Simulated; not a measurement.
Consider ZrNb.

Input file:

```
crystal:
  lattice:
    - [1.720188, -2.439556, 0.0]
    - [1.720188, 2.439556, 0.0]
    - [0.0, 0.0, 4.869488]
  atoms:
    - { symbol: Zr, position: [0.5, 0.5, 0.5] }
    - { symbol: Nb, position: [0.0, 0.0, 0.0] }
kpoints:
  mp_grid: { grid: [12, 12, 7] }
scf:
  occupations: { method: fermi_dirac, width: 0.1 }
  lower_state_search: "off"
hamiltonian:
  xc: pbe
  pseudopotentials: { kind: paw }
output:
  forces: true
  stress: true
  eigenvalues: true
  populations: true
  dos: { projected: true, de: 0.1, e_range: [-8, 5] }
  write_density: true
  write_potential: true
  elf: true
  volumetric_format: npy
```

Command:

```sh
dft run input.yaml --threads 1 --pin off --max-ram 3072MiB --backend cpu --events-out ev --progress --plain --runs-dir out
```

Below, planes, directions and counts refer to the conventional cell (a = 3.44 Å, b = 4.88 Å, c = 4.87 Å, α = 90.00°, β = 90.00°, γ = 90.00°).

Space group Cmmm; a cell that goes back to a database of computed crystals (as listed there, or changed since), not necessarily the ambient phase; computed without spin polarisation.

Theory: DFT, PBE, PAW with the program's default frozen-core files, scalar-relativistic.

Q: Predict the valence pseudo-density and electron localisation function between the atoms.

A: Zr–Nb (2.98 Å): ρ is about 0.23 e/Å³ halfway; the ELF is about 0.20 at the midpoint (no localised pair shows between them).

Q: Metal or insulator at this level of theory?

A: It is metallic or semimetallic at this level of theory: no gap opens.

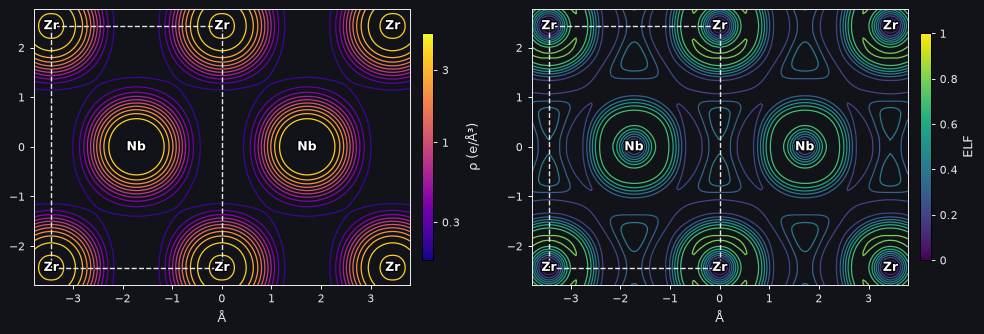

Computed valence pseudo-density and electron localisation function on the (010) plane of the conventional cell, in this order. 

Cost: the run behind this (2 atoms in its input) needed 6.2 s of wall time on one thread of Arm Neoverse V2, with a peak memory of 0.39 GiB. The host was shared, so the time is rough. The program was a development build.
